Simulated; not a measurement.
System: HfS₂, space group P-3m1 (No. 164).

Structure:
```
CELL_PARAMETERS angstrom
3.63966 0.00000 0.00000
-1.81983 3.15204 0.00000
0.00000 0.00000 6.05556
ATOMIC_POSITIONS crystal
Hf 0.00000 0.00000 0.00000
S 0.66667 0.33333 0.76395
S 0.33333 0.66667 0.23605
```

Method: deformation of a crystal at fixed volume, lengths along the axis scaled against those across it, fractional coordinates fixed, by plane-wave density functional theory with PAW datasets, free energies less that of the undisturbed cell; scalar-relativistic. Level: LDA, no spin polarisation.

```tsv
setting	value
wave cutoff	420 eV
k mesh	9×9×6
occupations	Gaussian
smearing width	0.05 eV
k shift	(0, 0, 0) (mesh steps)
start	as given
path	axial
axis direction	(0, 0, 1) (Cartesian unit vector)
```

What does the calculation give for the energy change against relative axial ratio? The relative axial ratio takes the values 0.85, 0.92, 1.00, 1.10, 1.20.

The energy change is 103 meV/atom at relative axial ratio 0.85 and 98 meV/atom at 1.20; the lowest computed point is at relative axial ratio 1.00 (0 meV/atom), and no other minimum shows.

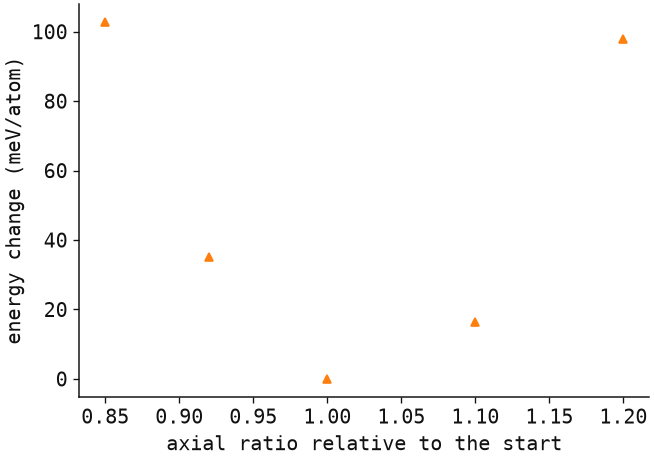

Caveats: gap closes along the scan on a mesh chosen for the insulator; odd k mesh can miss points on the zone edge; reference crystal is not relaxed; the atomic fractions, and in a volume scan the shape, are frozen while scaling, which makes layered, chain and framework solids too stiff.

Run times: 5 of the runs behind this (LDA single point; inputs of 3 atoms) took 8.3 to 10 s of wall time each (median 8.8 s), on one thread (processor not recorded). The program was a development build.
